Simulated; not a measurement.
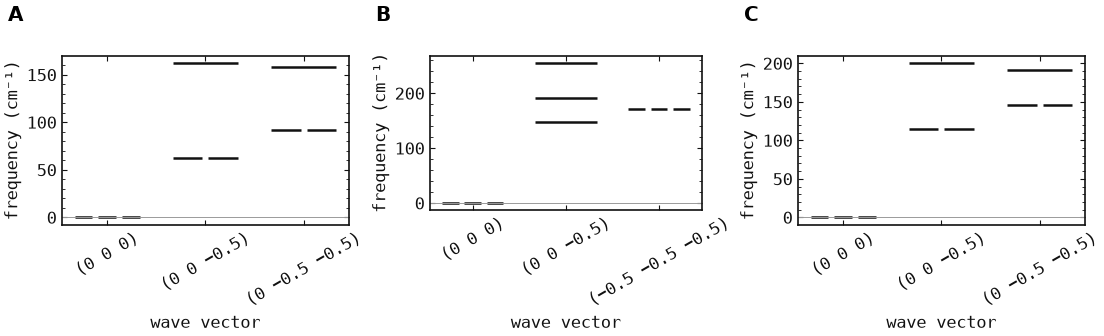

Each panel shows the phonon frequencies at several wave vectors (in fractions of the reciprocal vectors of the given cell) for one of these solids: Au, Fm-3m (No. 225), 16.7 Å³/atom; Ir, Fm-3m (No. 225), 14.1 Å³/atom; Mo, Im-3m (No. 229), 15.6 Å³/atom.

Calculation: harmonic phonon frequencies at the irreducible points of a q mesh with atoms at rest in the given cell, q in fractions of the reciprocal cell vectors, no long-range term at q = 0, imaginary frequencies are negative, the first points where there are many; plane waves with PAW datasets. Level: PBEsol, no spin polarisation.

Match the panels to the solids.

A is Au (modes from 0.0 to 161.9 cm⁻¹); B is Mo (modes from 0.0 to 255.6 cm⁻¹); C is Ir (modes from 0.0 to 199.9 cm⁻¹).

For Au, limits of the calculation: metal sensitive to the k mesh.

For Ir, limits of the calculation: metal sensitive to the k mesh.

For Mo, limits of the calculation: levels loosely converged; metal sensitive to the k mesh.

Timing: 3 timed runs behind this (PBEsol phonon) took 34 to 52 s of wall time each, on one thread of AMD EPYC 9R45 (Zen 5) or Intel Xeon 6975P-C (Granite Rapids). The hosts were shared, so the times are rough. The program was a development build.
